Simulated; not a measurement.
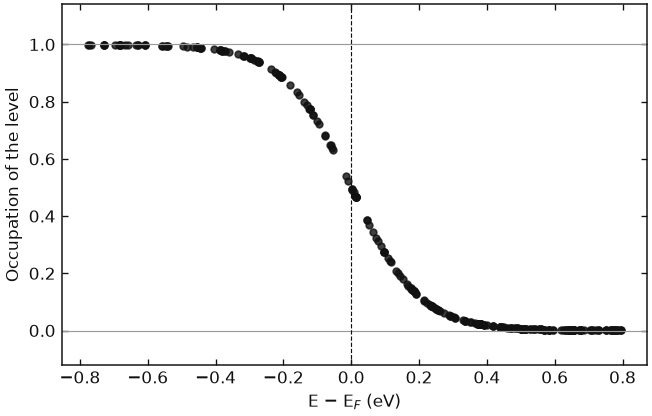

Occupations of the one-electron levels of the k mesh against their energy, from a run on GdSe, space group Fm-3m (No. 225), 4 atoms in the cell, with the program.

Q: Name the smearing function and its width.

A: Fermi-Dirac smearing with a width of 0.1 eV. The occupations stay between 0 and 1 and have long exponential tails; the slope at the Fermi level is 1/(4 × width).

Time and hardware: the run behind this (4 atoms in its input) took 6.7 min of wall time on one thread of Arm Neoverse V1. The host was shared, so the time is rough. The program was a development build.
